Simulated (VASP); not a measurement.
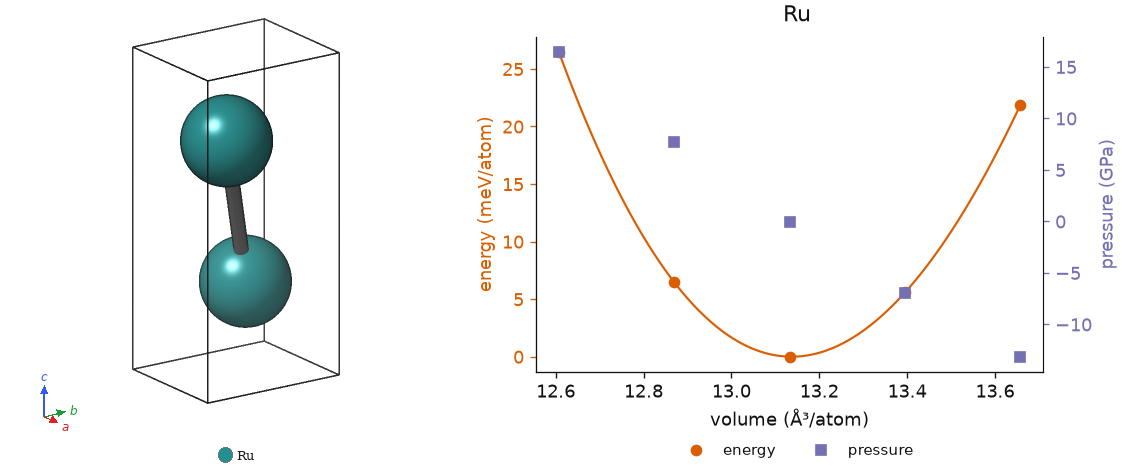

Figure. Energy and pressure against volume for Ru, space group P6_3/mmc (No. 194). The conventional cell is drawn beside the plot.

A third-order Birch–Murnaghan fit gives V0 = 13.14 Å³/atom, B0 = 366 GPa and B′ = 4.9. The energy is 26.46 meV/atom at volume 12.61 Å³/atom and 21.88 meV/atom at 13.66 Å³/atom; the lowest computed point is at volume 13.13 Å³/atom (0.00 meV/atom), and no other minimum shows. The pressure falls from 16.46 GPa at volume 12.61 Å³/atom to −13.14 GPa at 13.66 Å³/atom, and changes sign near 13.13 Å³/atom.

Method: plane-wave DFT, no spin polarisation; energies at scaled volumes of the given cell, shape and fractions fixed, counted from the fit's minimum, third-order Birch-Murnaghan fit (VASP 6.6.1). Level: LDA.

k mesh 10×10×6; occupations Fermi–Dirac; smearing width 0.05 eV; potentials VASP PAW LDA potentials, recommended; wave cutoff 520 eV.

Cell as given: a = 2.684 Å, b = 2.684 Å, c = 4.209 Å, α = 90.00°, β = 90.00°, γ = 120.00°; 2 atoms.

Limits of the calculation: the atomic fractions, and in a volume scan the shape, are frozen while scaling, which makes layered, chain and framework solids too stiff.

Time and hardware: 6 timed runs behind this (LDA equation of state; inputs of 2 atoms) took 14 to 80 s of wall time each (median 16 s), on one MPI rank of Intel Xeon Platinum 8375C (Ice Lake). Launch command: `mpirun -np 1 vasp_std > vasp.out`. The hosts were shared, so the times are rough.
